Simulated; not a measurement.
**Run report: CaZn2P2, band-structure calculation**

System: CaZn2P2 (C2/m, 5 atoms in the cell).
Method: DFT, r2SCAN, plane waves, PAW, no spin polarisation.

The structure derives from an entry of the Crystallography Open Database. The geometry comes from this level: r2SCAN (a point of a series of strains). It belongs to a series of runs on one base structure; here: uniaxial_y strain -5.6%. Figures and captions count atoms from 1; the log counts them from 0 in places.

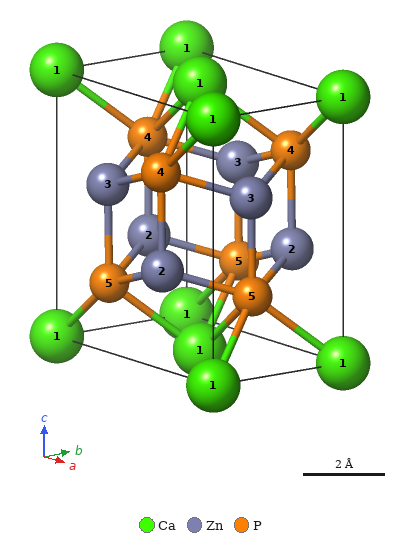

*The input geometry (ball-and-stick view of the cell 2 times as large as that of the calculation, set on its symmetry axes, seen at an oblique angle; atoms are numbered from 1 in the order of the input). An atom can appear more than once, as a periodic image.*

**Results in brief**

- outcome: converged
- space group (tolerance 0.01 Å): C2/m (12)
- electrons treated: 44
- free energy: −9995.4146 eV
- Fermi energy: 9.432 eV
- gap on the k-point mesh: 0.53 eV
- pressure: 5.19 GPa
- largest force (length of the vector): 0.001 eV/Å
- hardware: 4 threads of Arm Neoverse V1, 24 GiB of memory available, shared host
- wall time: 21 s (CPU time 81 s)
- peak memory: 0.84 GiB

**Input file**
```yaml
crystal:
  lattice:
    - [4.013749487, 0.0, 0.0]
    - [-2.0068747435, 3.2806573132, 0.0]
    - [0.0, 0.0, 6.8112898484]
  atoms:
    - { symbol: Ca, position: [0.0, 0.0, 0.0] }
    - { symbol: Zn, position: [0.3258281889, 0.6516563777, 0.6302691589] }
    - { symbol: Zn, position: [0.6741718111, 0.3483436223, 0.3697308411] }
    - { symbol: P, position: [0.335074213, 0.670148426, 0.2622388879] }
    - { symbol: P, position: [0.664925787, 0.329851574, 0.7377611121] }
kpoints:
  mp_grid: { grid: [12, 12, 4] }
  band_path:
    path:
      - [0.0, 0.0, 0.0]
      - [0.5, 0.0, 0.0]
      - [0.3333333333, 0.3333333333, 0.0]
      - [0.0, 0.0, 0.5]
      - [0.5, 0.0, 0.5]
      - [0.3333333333, 0.3333333333, 0.5]
      - [0.0, 0.5, 0.0]
    npoints: 1
hamiltonian:
  xc: r2scan
scf:
  occupations: { method: fixed }
  n_extra_bands: 5
output:
  forces: true
  stress: true
  eigenvalues: true
```

Launched with:
```bash
dft run input.yaml --threads 4 --pin off --max-ram 4608MiB --backend cpu --events-out ev --progress --plain --runs-dir out
```

**Log**
```
scf.n_extra_bands = 5 over 22 filled bands (N_el = 44.0): the run solves 27 bands
Engine: dft, aarch64-unknown-linux-gnu
Pseudopotentials: kind: paw
Pseudopotential: Ca, paw, valence charge 10, recommended cutoff 500 eV (meta_gga), Ca.paw
Pseudopotential: Zn, paw, valence charge 12, recommended cutoff 500 eV (meta_gga), Zn.paw
Pseudopotential: P, paw, valence charge 5, recommended cutoff 500 eV (meta_gga), P.paw
Functional definition: r2SCAN
  parameter k0 = 0.174
  parameter k1 = 0.065
  parameter a1 = 4.9479
  exchange = r2scan_x(k0 = k0, k1 = k1, a1 = a1)
  correlation = r2scan_c
Crystal: 5 atoms, lattice volume = 89.689 Å³
Basis set: ecut = 500 eV, 2265 PW (Γ), exchange–correlation on 120×120×200 points (64 copies of the dense FFT grid, shifted against one another)
Bands: 27, of which v1, the nominal top of the filled ones, is band 22 counted from 1 (21 counted from 0)
Symmetry: 4 space group operations
Space group: C2/m (ITA 12), of the structure as read, at distance tolerance 4.5e-5 Å
k-points: 164 of 576
Non-local potential: Ca, projectors of the file, l = 0: 3, l = 1: 2, l = 2: 2
Non-local potential: Zn, projectors of the file, l = 0: 2, l = 1: 2, l = 2: 3, l = 3: 1
Non-local potential: P, projectors of the file, l = 0: 2, l = 1: 2, l = 2: 2
PAW form: soft (Blöchl's): semilocal exchange-correlation on the pseudo side does not see the compensation charge
PAW frozen core: Ca, regenerated for the run's functional (the file was generated under x = pbe(κ = 0.804, μ = 0.2195149727645171), c = pbe(β = 0.06672455060314922))
PAW frozen core: Zn, regenerated for the run's functional (the file was generated under x = pbe(κ = 0.804, μ = 0.2195149727645171), c = pbe(β = 0.06672455060314922))
PAW frozen core: P, regenerated for the run's functional (the file was generated under x = pbe(κ = 0.804, μ = 0.2195149727645171), c = pbe(β = 0.06672455060314922))
PAW one-centre angular grid: Ca, 302 points (default); XC on 160 Gauss nodes
PAW one-centre angular grid: Zn, 590 points (default); XC on 261 of its mesh's 2673 points in the sphere
PAW one-centre angular grid: P, 302 points (default); XC on 160 Gauss nodes
Initial density: superposition of atomic densities (neutral atoms: chi_scale 0, normalization atom), corrected by the library's trained network
Initial wavefunctions: pseudopotential atomic-orbital guess
Functional: x = r2scan, c = r2scan; τ floored in thin density (d = 2e-4 eV/Å³)
SCF iter   1: F=—  HF=-9995.359684 eV  |F-HF|=—  |Δ(HF+E_count)|=         —  Δρ=1.46e-2  dr2=1.27e-1  dr2_τ=2.06e-2  ethr=1.77e-3  ⟨swp⟩=5.0  Hψ=19191  notcnv=0  defer=454
preconditioner: auto → Resta (q_TF=auto, 2.423 Å⁻¹)  ε∞=5.2  [insulator: Δε(μ)=0.497 eV  Ē_g=12.392 eV  n_scr=22 (ndim 8)  ℏωp=25.4 eV  f_vac=0.003  ε∞_Penn≈5.2]
SCF iter   2: F=—  HF=-9995.420870 eV  |F-HF|=—  |Δ(HF+E_count)|=   6.12e-2  Δρ=2.72e-3  dr2=6.21e-3  dr2_τ=5.25e-4  ethr=2.89e-4  ⟨swp⟩=3.1  Hψ=9043  notcnv=0  defer=489
SCF iter   3: F=—  HF=-9995.415439 eV  |F-HF|=—  |Δ(HF+E_count)|=   5.43e-3  Δρ=2.97e-3  dr2=5.88e-3  dr2_τ=5.01e-5  ethr=1.41e-5  ⟨swp⟩=3.0  Hψ=7791  notcnv=0  defer=492
SCF iter   4: F=—  HF=-9995.414583 eV  |F-HF|=—  |Δ(HF+E_count)|=   8.56e-4  Δρ=6.16e-4  dr2=3.21e-4  dr2_τ=1.22e-5  ethr=1.34e-5  ⟨swp⟩=4.0  Hψ=8325  notcnv=0  defer=492
SCF iter   5: F=—  HF=-9995.414625 eV  |F-HF|=—  |Δ(HF+E_count)|=   4.15e-5  Δρ=1.86e-4  dr2=3.30e-5  dr2_τ=1.21e-6  ethr=7.31e-7  ⟨swp⟩=3.0  Hψ=8253  notcnv=0  defer=492
SCF iter   6: F=—  HF=-9995.414634 eV  |F-HF|=—  |Δ(HF+E_count)|=   8.69e-6  Δρ=3.99e-5  dr2=1.27e-6  dr2_τ=3.66e-8  ethr=7.49e-8  ⟨swp⟩=2.0  Hψ=7760  notcnv=0  defer=491
SCF iter   7: F=-9995.414634 eV  HF=-9995.414634 eV  |F-HF|=1.96e-8  |Δ(HF+E_count)|=   4.68e-7  Δρ=1.06e-5  dr2=7.75e-8  dr2_τ=4.35e-9  ethr=2.27e-10  ⟨swp⟩=12.9  Hψ=34303  notcnv=0
SCF 1 converged in 7 iterations: F = -9995.414634 eV  dr2 = 7.75e-8
  greatest PAW one-centre occupation: 0.995 electrons in one spin orbital (limit 2), on the Ca atom at site 0 (counted from 0), in its partial waves of l = 0
NSCF: frozen V_eff on 7 k-points
SCF converged after 7 iterations
Free energy (F): -9995.414634 eV
Harris-Foulkes:  -9995.414634 eV  (|F-HF|=1.96e-8)
Internal energy: -9995.414634 eV  (E = F + TS)
E sigma→0 (E₀):  -9995.414634 eV
Fermi energy:    9.431534 eV
--- Per-component energies (eV) ---
  E_band       = -50.564680
  E_kinetic    = 685.646304
  E_local      = -4541.414216  (includes V_loc(G=0)·N_el)
  E_nonlocal   = 1361.290670
  E_hartree    = 1873.607499
  E_xc         = -506.384195
  E_vxc        = -437.931974  (∫ρ·V_xc dr)
  E_paw        = -5710.467961  (= ΣΔE_a)
  E_vpaw       = -888.836333  (= ΣTr[D̂ρ^β])
  E_aug_tail   = -0.000112  (compensation charges beyond the density's cutoff)
  E_vtau       = 23.478489  (kinetic-family band-sum trace: ∫τ·v_τ [+ j·A + Jᵃ·Aᵃ] dr)
  E_ewald      = -3156.925037
  E_core_change = -0.767587  (= ΣΔE_core)
  E_smearing   = -0.000000  (= −TS)
  E_closure    = 0.000000  (closes the sum)
  Σ components = -9995.414634   (vs F -9995.414634, Δ=0.00e0)
--- Forces (eV/Å), atoms counted from 1 ---
  atom   1  Ca     0.00000000     0.00000000     0.00000000
  atom   2  Zn     0.00000000    -0.00038238     0.00037315
  atom   3  Zn     0.00000000     0.00038238    -0.00037315
  atom   4  P      0.00000000    -0.00059877     0.00069334
  atom   5  P      0.00000000     0.00059877    -0.00069334
  max |Σ_I F_I| component: 0.00e0 eV/Å
--- Stress (GPa, compression-positive) ---
        2.875251       0.000000       0.000000
        0.000000      10.321905       0.557359
        0.000000       0.557359       2.375352
  P = ⅓ Tr σ = 5.1908 GPa (51.908 kbar)
--- Band table (eV; the first three rows and the last of 164) ---
  k-point 0: bands = ["-33.1595", "-13.3940", "-13.2802", "-13.2764", "-3.6317", "-2.1991", "1.2092", "1.2494", "1.3248", "1.3346", "1.5935", "1.6123", "1.6199", "1.7621", "1.9151", "1.9196", "3.2588", "7.6557", "8.0792", "8.9525", "9.1048", "9.4315", "11.0523", "11.1424", "11.8873", "12.1413", "12.8001"]
  k-point 1: bands = ["-33.1595", "-13.3944", "-13.2802", "-13.2764", "-3.5104", "-2.3904", "1.2041", "1.2451", "1.3277", "1.3373", "1.4334", "1.5980", "1.6234", "1.7930", "1.9122", "1.9169", "3.8535", "7.8077", "7.8226", "8.2252", "8.7981", "9.1452", "10.9745", "11.9207", "12.2641", "12.3336", "12.9920"]
  k-point 2: bands = ["-33.1594", "-13.3949", "-13.2802", "-13.2764", "-3.3336", "-2.6345", "1.1993", "1.2407", "1.3267", "1.3306", "1.3400", "1.6024", "1.6269", "1.8000", "1.9093", "1.9141", "4.6162", "6.7761", "8.1682", "8.3067", "8.6054", "8.6452", "10.9436", "12.1106", "12.2088", "12.5149", "13.8245"]
  k-point 163: bands = ["-33.1489", "-13.3839", "-13.3580", "-13.3463", "-2.2008", "-1.7869", "1.3092", "1.3700", "1.4540", "1.4932", "1.5321", "1.6140", "1.6587", "1.8238", "1.8399", "2.1115", "3.6285", "4.1443", "5.4085", "6.4500", "6.5301", "7.3833", "11.3470", "11.5210", "13.4529", "13.7373", "14.4223"]
```

**File bands.tsv**
```
# k_distance	band_0	band_1	band_2	band_3	band_4	band_5	band_6	band_7	band_8	band_9	band_10	band_11	band_12	band_13	band_14	band_15	band_16	band_17	band_18	band_19	band_20	band_21	band_22	band_23	band_24	band_25	band_26
# fermi_ev = 9.431534
# lock_threshold_ev = 1e-6
# [0, 0, 0] at k_distance = 0.000000
# [0.5, 0, 0] at k_distance = 0.917543
# [0.3333333333, 0.3333333333, 0] at k_distance = 1.462818
# [0, 0, 0.5] at k_distance = 2.646894
# [0.5, 0, 0.5] at k_distance = 3.564437
# [0.3333333333, 0.3333333333, 0.5] at k_distance = 4.109712
# [0, 0.5, 0] at k_distance = 4.806144
# levels_relative_to = fermi_ev
# free_energy_ev = -9995.414634
# largest_residual_norms_ev = 1.646e-3 2.637e-4 3.653e-4 3.865e-4 1.330e-3 1.632e-3 7.541e-4 6.133e-4 9.955e-4 1.016e-3 9.262e-4 1.063e-3 1.027e-3 8.951e-4 1.138e-3 1.310e-3 9.728e-4 8.407e-4 2.994e-3 1.077e-3 8.561e-4 7.185e-4 1.550e-3 1.251e-3 1.249e-3 1.325e-3 1.151e-3
0.000000	-42.590986	-22.825511	-22.711782	-22.707906	-13.063212	-11.630631	-8.222363	-8.182149	-8.106774	-8.096957	-7.837987	-7.819203	-7.811602	-7.669400	-7.516415	-7.511906	-6.172711	-1.775810	-1.352376	-0.479037	-0.326718	0.000000	1.620726	1.710907	2.455740	2.709760	3.368597
0.917543	-42.580421	-22.860263	-22.786723	-22.735025	-11.583110	-11.247076	-8.108063	-8.041152	-7.955344	-7.944881	-7.864837	-7.753479	-7.744515	-7.712797	-7.509770	-7.409853	-6.456961	-5.125094	-3.818505	-2.761589	-2.710367	-1.681148	1.132908	2.741699	3.536983	4.879035	4.997334
1.462818	-42.578042	-22.826662	-22.805381	-22.776858	-11.277802	-11.211574	-8.020863	-8.019066	-8.012478	-7.912985	-7.885541	-7.778482	-7.754026	-7.620751	-7.322181	-7.276417	-5.654017	-5.631802	-5.134015	-3.099308	-2.931663	-2.862804	2.955839	3.309807	3.419899	3.844730	4.138500
2.646894	-42.590982	-22.826453	-22.711778	-22.707908	-12.765111	-12.066058	-8.232281	-8.190875	-8.104820	-8.100914	-8.091539	-7.829163	-7.804678	-7.631576	-7.522261	-7.517475	-4.815297	-2.655418	-1.263312	-1.124802	-0.826139	-0.786353	1.512028	2.679073	2.777283	3.083350	4.392960
3.564437	-42.580414	-22.860056	-22.786902	-22.735027	-11.646854	-11.146623	-8.195852	-8.040597	-7.958495	-7.942628	-7.866377	-7.757691	-7.756153	-7.651589	-7.505924	-7.405033	-6.392924	-5.728105	-3.428082	-2.896587	-1.705240	-1.373649	1.041961	2.153665	2.527653	2.963864	3.939108
4.109712	-42.578045	-22.826557	-22.805284	-22.776957	-11.254004	-11.226605	-8.028743	-8.013221	-8.001741	-7.916688	-7.910976	-7.787272	-7.766939	-7.636594	-7.308870	-7.281393	-5.831530	-5.775344	-4.773768	-3.475681	-2.493978	-2.461164	1.975175	2.185947	4.256917	4.457865	4.969944
4.806144	-42.577604	-22.875518	-22.777072	-22.754232	-11.451741	-11.203710	-8.086748	-8.053039	-7.979418	-7.954866	-7.819498	-7.755201	-7.710751	-7.590088	-7.515768	-7.327734	-6.305804	-5.055222	-3.599456	-3.294611	-2.764002	-2.136312	0.528954	2.806188	2.940578	4.813844	5.116062
```

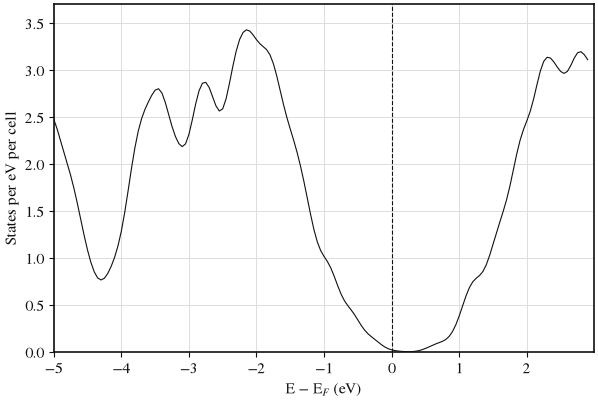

*Density of states (the curve is built from the levels of the k mesh with Gaussians 0.3 eV wide, which also blur the band edges), with energies from the Fermi level.*

Small ripples come from the finite k-point mesh.
